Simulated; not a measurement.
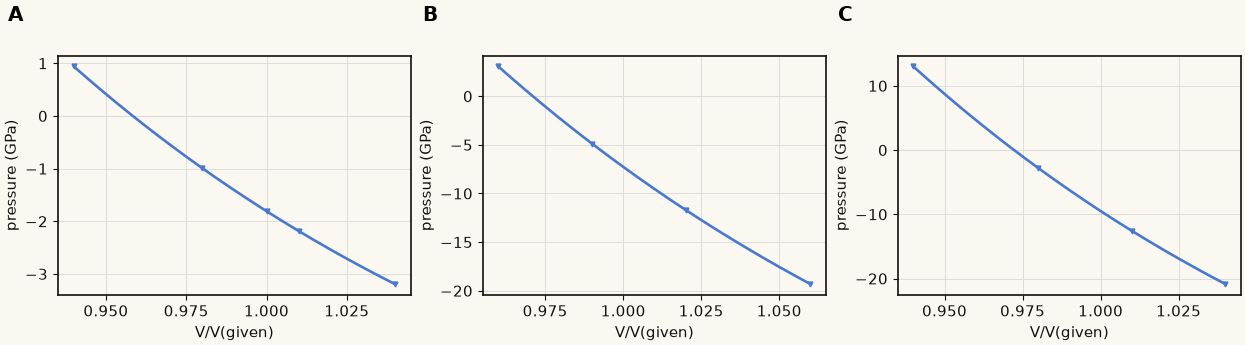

Each panel shows the pressure against V/V(given) for one of these solids: Mg₂Sn, Fm-3m (No. 225), 25.7 Å³/atom; NbN, P6_3/mmc (No. 194), 10.6 Å³/atom; ZrB₂, P6/mmm (No. 191), 10.2 Å³/atom.

Calculation: periodic Kohn-Sham DFT of a crystal at fixed atoms, scaled to the stated factor times the given cell; pressure positive in compression, energy less spherical unpolarised free atoms. Level: LDA.

Match the panels to the solids.

A is Mg₂Sn (pressure from −3.193 GPa to 0.940 GPa); B is ZrB₂ (pressure from −19.3 GPa to 3.1 GPa); C is NbN (pressure from −20.9 GPa to 13.0 GPa).

For Mg₂Sn, limits of the calculation: PAW files made with PBE.

For NbN, limits of the calculation: PAW files made with PBE; field gradient without spin-orbit coupling on heavy atoms; no gap: field gradients move with the k mesh; the atomic fractions, and in a volume scan the shape, are frozen while scaling, which makes layered, chain and framework solids too stiff.

For ZrB₂, limits of the calculation: no gap: field gradients move with the k mesh; the atomic fractions, and in a volume scan the shape, are frozen while scaling, which makes layered, chain and framework solids too stiff.

Time and hardware: 13 timed runs behind this (inputs of 3 to 4 atoms) took 5.2 to 31 s of wall time each (median 9.2 s), on one thread of Arm Neoverse V1 or Arm Neoverse V2. Launch command: `dft run input.yaml --threads 1 --pin off --max-ram 4096MiB --backend cpu --events-out ev --progress --plain --runs-dir out`. The hosts were shared with other jobs. The program was a development build.
